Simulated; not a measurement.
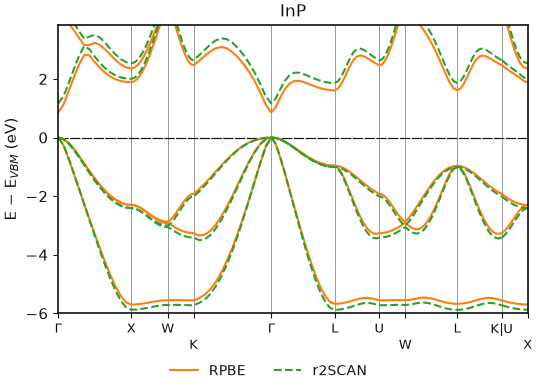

Band structures of zincblende InP, space group F-43m (No. 216), 2 atoms in the primitive cell (cubic a = 5.861 Å), by two methods on the same cell. Each is counted from its own valence-band top.

What changes from one method to the other?

RPBE gives a gap of 0.85 eV along the path and r2SCAN gives a gap of 1.16 eV along the path. Over the top 3 filled bands the two differ by 0.11 eV on average.

Settings. RPBE: built-in PAW, no spin polarisation, no spin-orbit coupling, 8×8×8 k mesh, 420 eV cutoff, Fermi-Dirac smearing of 0.05 eV. r2SCAN: built-in PAW, no spin polarisation, no spin-orbit coupling, 8×8×8 k mesh, 500 eV cutoff, Fermi-Dirac smearing of 0.05 eV.

Bands are joined in order of energy. The cell is at 2 GPa in r2SCAN and 5 GPa in RPBE. Spin-orbit coupling is left out, which matters for In. The PAW data sets were made with another functional. LDA, GGA and most meta-GGA functionals understate gaps.

Wall-clock times with 2 atoms in the input: RPBE band structure, 4.5 s on 2 threads of Intel Xeon at 2.7 GHz; r2SCAN band structure, 7.2 s on 2 threads of Arm Neoverse V2. Each time covers all that its run computed. The hosts were shared, so the times are rough. The program was a development build.
